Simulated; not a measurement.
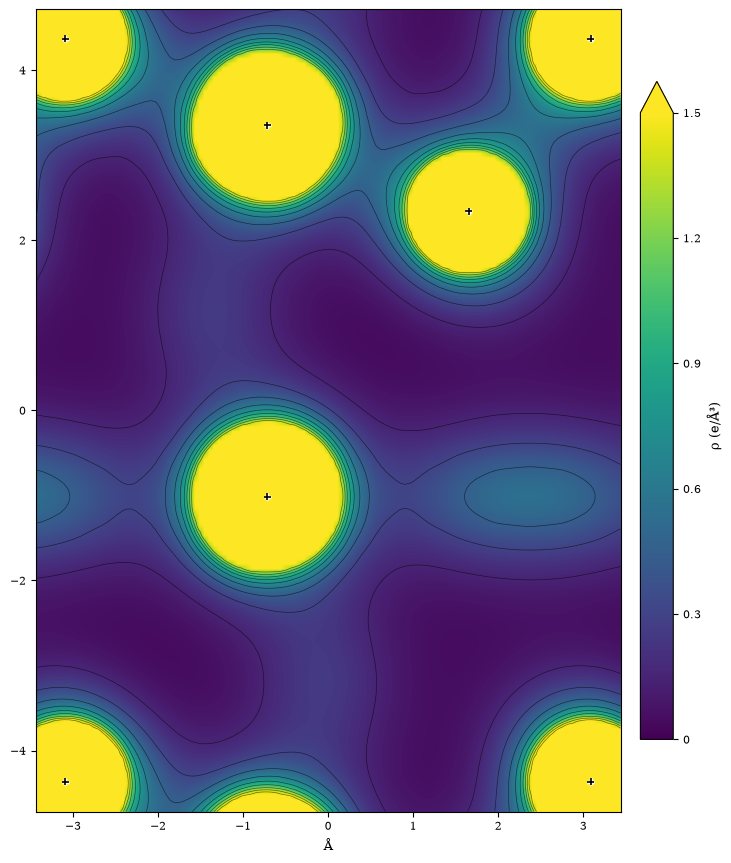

The valence pseudo-density on a plane through atoms (crosses mark nuclei in the plane).

Computed with an electronic-structure code, DFT PBE, scalar-relativistic, plane waves, PAW.

Candidates:
A. As$_{2}$Pt, a = 6.18 Å, b = 6.18 Å, c = 6.18 Å, α = 90.00°, β = 90.00°, γ = 90.00°. Space group Pa-3; changed on purpose from its base cell (volume × 1.06, shape and atoms relaxed); computed pressure about −7 GPa in this cell.
B. CaSi$_{3}$Ir, a = 4.22 Å, b = 4.22 Å, c = 9.90 Å, α = 90.00°, β = 90.00°, γ = 90.00°. Space group I4mm; a structure from a database of computed crystals, not necessarily the ambient phase; computed without spin polarisation.

### Which system is this?

Candidate A: As$_{2}$Pt on the (011) plane of the conventional cell, which holds As and Pt. As–As (2.48 Å): ρ at the midpoint is about 0.55 e/Å³. As–Pt (2.58 Å): ρ is about 0.5 e/Å³ halfway.

Wall-clock times: PBE relaxation (12 atoms), 27 s on 4 threads; PBE cell relaxation (5 atoms), 2 min on 2 threads. They ran on Arm Neoverse V1. The times give a sense of scale, and aren't a controlled comparison. The hosts were shared, and the program was a development build.
